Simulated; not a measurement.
Here is a crystal structure:

```
CELL_PARAMETERS angstrom
3.54392 0.00000 0.00000
0.00000 3.54392 0.00000
0.00000 0.00000 3.54392
ATOMIC_POSITIONS crystal
Fe 0.00000 0.00000 0.00000
Co 0.50000 0.50000 0.00000
Co 0.50000 0.00000 0.50000
Co 0.00000 0.50000 0.50000
```

Question: Give a crystallographic description of this input.

Answer: The material is FeCo3. Space group Pm-3m (No. 221), lattice primitive cubic. The structure type is Cu₃Au (L1₂) type. The cell has 4 atoms, namely 1 Fe, 3 Co. Fe is linked to twelve Co in a cuboctahedral arrangement at 2.51 Å. Co is coordinated by eight Co and four Fe in a cuboctahedral arrangement (2.51 Å to Co, 2.51 Å to Fe). The bonds build a three-dimensional framework.

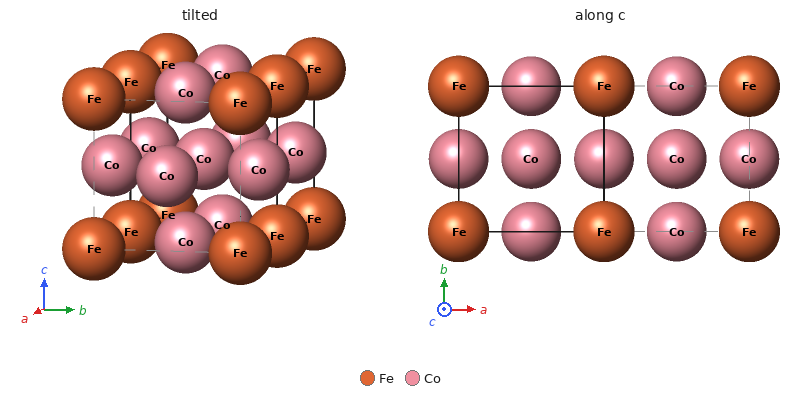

The crystal in a spheres-only representation, seen slightly off an axis and along the c axis. The structure is repeated 2×1×1 times; solid lines mark one conventional unit cell. Colours: iron orange, cobalt pink.

The cell started as a structure listed in the Materials Project. Atoms and cell were optimised with DFT PBE, scalar-relativistic, plane waves, PAW.

A run of the PBE cell relaxation behind this (4 atoms in its input) needed 4.5 min of wall time on one thread of Arm Neoverse N1, with a peak memory of 0.63 GiB. The command was `dft run input.yaml --threads 1 --pin off --max-ram 2560MiB --backend cpu --events-out ev --progress --plain --runs-dir out`. The host was shared with other jobs. The program was a development build.
